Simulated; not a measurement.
Input

```
crystal:
  lattice:
    - [3.7546299698, 0.0, 0.0]
    - [-1.8773149849, 3.2516049357, 0.0]
    - [0.0, 0.0, 23.87521608]
  atoms:
    - { symbol: Se, position: [0.6666666667, 0.3333333333, 0.1884799696] }
    - { symbol: Zr, position: [0.0, 0.0, 0.2552355547] }
    - { symbol: Se, position: [0.3333333333, 0.6666666667, 0.3219911399] }
    - { symbol: Se, position: [0.5, 1.3333333333, 0.4690055161] }
    - { symbol: Zr, position: [-0.1666666667, 1.0, 0.5357611013] }
    - { symbol: Se, position: [0.1666666667, 1.6666666667, 0.6025166864] }
basis:
  ecutwfc: 420
kpoints:
  mp_grid: { grid: [9, 9, 1] }
hamiltonian:
  xc: pbe
  pseudopotentials: { kind: paw, paw: { folder: soft_1 } }
  dispersion: d3bj
scf:
  occupations: { method: gaussian, width: 0.05 }
output:
  forces: true
  eigenvalues: true
  write_density: true
  write_potential: true
  elf: true
  volumetric_format: npy
efield:
  axis: 3
  dipole_correction: true
  ramp_width: 0.04
```

Launched as:

```sh
dft run input.yaml --threads 2 --pin off --max-ram 6144MiB --backend cpu --events-out ev --progress --plain --runs-dir out
```

PAW files of the earlier set (soft_1).

Computed with DFT PBE+D3(BJ), scalar-relativistic, plane waves, PAW.

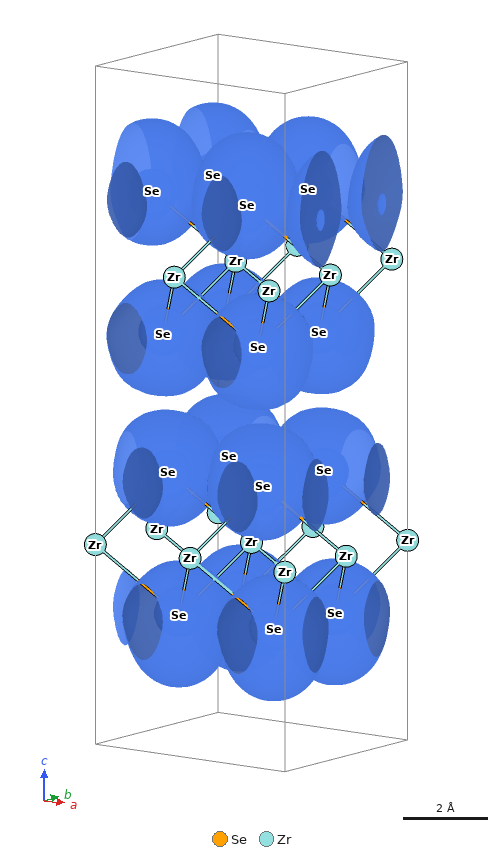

ZrSe₂ (slab). Isosurface of the electron localisation function at 0.65 (blue), seen slightly off an axis. Only the valence region is drawn (cores and ρ < 0.01 e/Å³ removed). Sticks mark near contacts.

In a PAW calculation such maps are meaningful between the atoms, not at the nuclei.

> Describe the localisation domains.

The surface consists of four regions wrapped around Se (the valence shell of each), counted in one cell of 6 atoms. Counts are for one cell; the picture repeats the cell along the surface.

Values along the shortest contacts:
Zr–Se (2.69 Å): the ELF is about 0.45 at the midpoint.

Timing: the PBE+D3(BJ) single point behind this (6 atoms in its input) took 75 s (wall time) on 2 threads of Arm Neoverse N1, with a peak memory of 0.77 GiB. The host was shared, so the time is rough. The program was a development build.
